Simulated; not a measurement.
System: antifluorite-type Na₂S, space group Fm-3m, 3 atoms in the primitive cell. The cell is scaled uniformly. Level of theory: PBEsol, built-in PAW set, no spin polarisation, no spin-orbit coupling, 8×8×8 k mesh, 420 eV cutoff, Fermi-Dirac smearing of 0.02 eV.

At −0.3 GPa the lowest conduction level lies 2.39 eV (Γ) above the valence top at Γ.

> How does this level move from −1.8 GPa to 1.7 GPa?

Γ rises by 0.39 eV. A straight line through the points has a slope of +111 at Γ (meV per GPa).

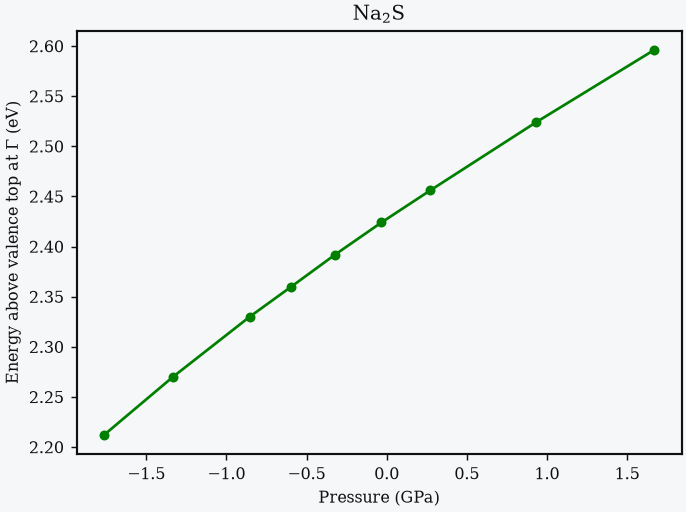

Lowest conduction level at Γ, counted from the valence-band top at Γ.

| pressure | Γ (eV) | volume (Å³/atom) |
| --- | --- | --- |
| −1.8 GPa | 2.21 | 24.55 |
| −1.3 GPa | 2.27 | 24.09 |
| −0.9 GPa | 2.33 | 23.62 |
| −0.6 GPa | 2.36 | 23.39 |
| −0.3 GPa | 2.39 | 23.16 |
| 0.0 GPa | 2.42 | 22.93 |
| 0.3 GPa | 2.46 | 22.70 |
| 0.9 GPa | 2.52 | 22.23 |
| 1.7 GPa | 2.60 | 21.77 |

The PAW data sets were made with another functional. LDA, GGA and most meta-GGA functionals understate gaps.

Time and hardware: 9 timed runs behind this (inputs of 3 atoms) took 1.8 to 17 s of wall time each (median 3 s), on one thread of Arm Neoverse V1 or Intel Xeon 6975P-C (Granite Rapids). The hosts were shared, and the program was a development build.
